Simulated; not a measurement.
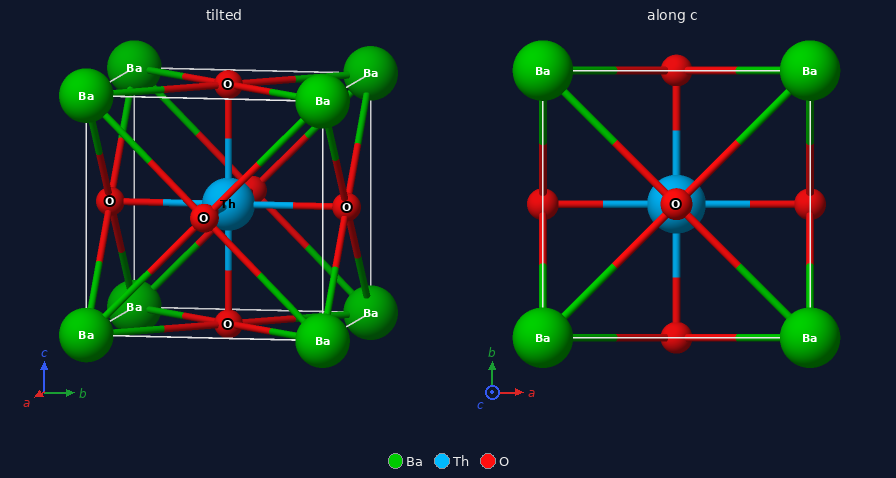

The crystal in a ball-and-stick representation, seen slightly off an axis and along the c axis. The lines enclose the conventional unit cell; boundary atoms appear with their images. Cell: a = 4.45 Å, b = 4.45 Å, c = 4.45 Å, α = 90.00°, β = 90.00°, γ = 90.00°.

What is drawn is a structure as deposited in the Crystallography Open Database, scaled to 98.1 % of the listed volume; it hasn't been relaxed. It was run through an electronic-structure code as a DFT input.

### State composition, symmetry and coordination.

The material is BaThO3. The atoms follow space group Pm-3m (No. 221); the Bravais lattice is primitive cubic. The arrangement is known as cubic perovskite. The cell has 5 atoms, namely 1 Ba, 1 Th, 3 O. Each Ba is bonded to twelve O in a cuboctahedral arrangement at about 3.1 Å. Th is coordinated by six O in an octahedral arrangement at about 2.2 Å. About every O there are four Ba and two Th in a distorted octahedral arrangement (about 3.1 Å to Ba, 2.2 Å to Th). The bonds build a three-dimensional framework.

The calculation used DFT, PAW plane waves, r2SCAN, with a cutoff energy of 500 eV, a 6×6×6 mesh of k-points, Fermi-Dirac smearing of 0.079 eV, no spin polarisation.

### Predict the gap.

An insulator at this level, with a gap of 3.28 eV on the k-mesh.

### Give the Bader charge of each element.

Ba +1.59 e; Th +2.67 e; O -1.42 e.

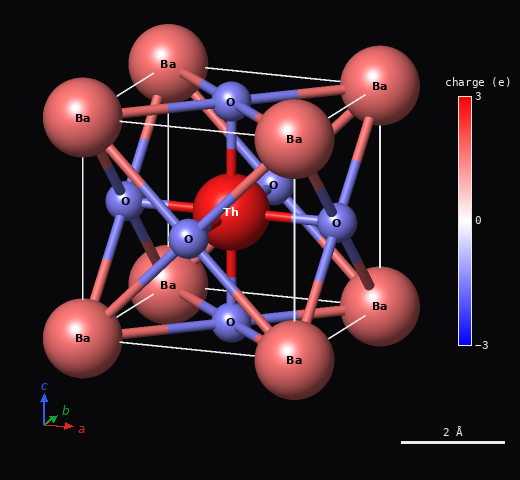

The atoms coloured by those charges. The run's cell of 5 atoms is drawn.

### Is the structure in equilibrium?

No. All forces vanish to within 0.01 eV/Å. The pressure is 11.5 GPa, so the cell would expand.

Cost: the run behind this (5 atoms in its input) needed 49 s on one thread (processor not recorded). The program was a development build.
